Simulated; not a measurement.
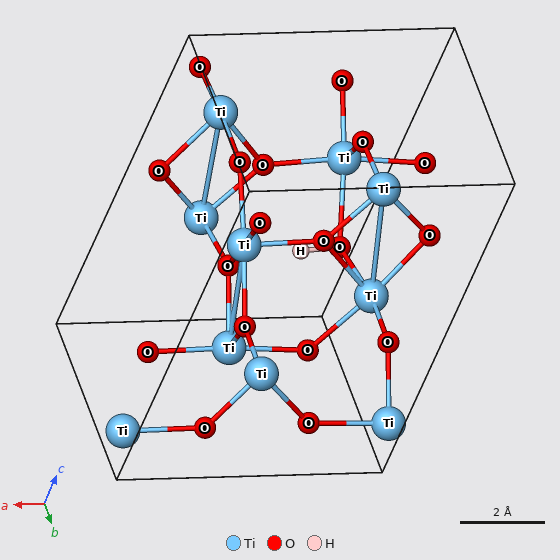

The figure gives a ball-and-stick picture of the atoms, viewed from a general direction. The edges of the supercell are marked. The host is TiO2, in a cell of 24 sites, and the cell is neutral.

Identify the point defect.

An interstitial hydrogen atom. It is bonded to one O at about 1.0 Å. Some metal-metal contacts may not be counted.

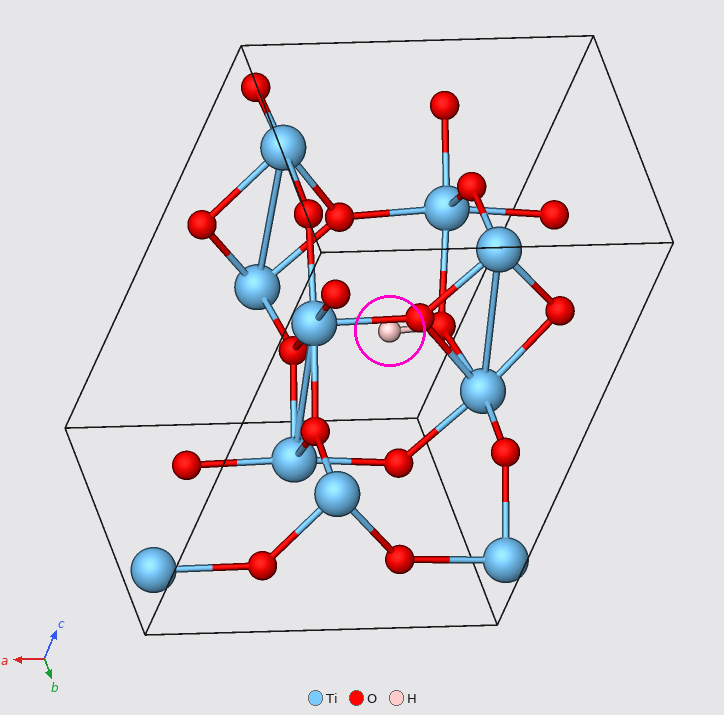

The same cell with a ring at the defect's site.

The atoms were relaxed in the host's cell with DFT PBE+U, scalar-relativistic, plane waves, PAW.

Cost: the PBE+U relaxation behind this (25 atoms in its input) took 4.6 min of wall time on 4 threads of Arm Neoverse V2, with a peak memory of 1.5 GiB. The machine was shared with other jobs. The program was a development build.
